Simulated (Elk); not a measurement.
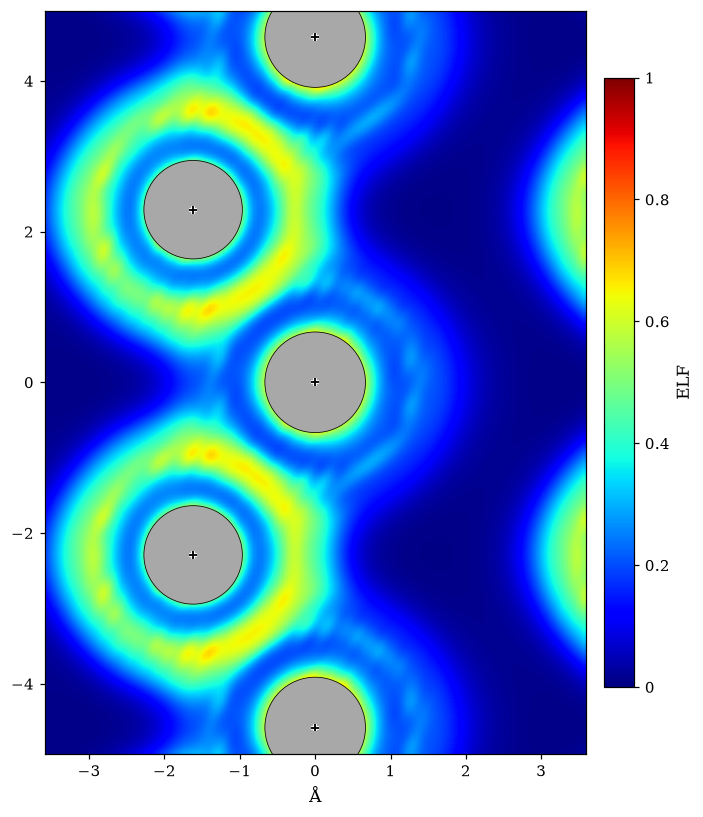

The ELF on a plane through atoms (crosses mark nuclei in the plane; grey discs cover the cores).

Level of theory: DFT, PBE, all-electron APW+lo, Dirac cores, scalar-relativistic bands (Elk).

Candidates:
A. InSb, a = 6.48 Å, b = 6.48 Å, c = 6.48 Å, α = 90.00°, β = 90.00°, γ = 90.00°. Space group F-43m.
B. Ta, a = 3.30 Å, b = 3.30 Å, c = 3.30 Å, α = 90.00°, β = 90.00°, γ = 90.00°. Space group Im-3m.
C. CdS, a = 5.89 Å, b = 5.89 Å, c = 5.89 Å, α = 90.00°, β = 90.00°, γ = 90.00°. Space group F-43m; a structure from a database of computed crystals, not necessarily the ambient phase.

**Which system is this?**

Candidate A: InSb on the (110) plane of the conventional cell, which holds In and Sb. In–Sb (2.81 Å): the ELF is about 0.65 at the midpoint.

Time and hardware: 3 timed runs behind this took 52 s to 3.5 min of wall time each, on one thread of Arm Neoverse N1. Launch command: `OMP_NUM_THREADS=1 elk`. The hosts were shared with other jobs, which can slow a run.
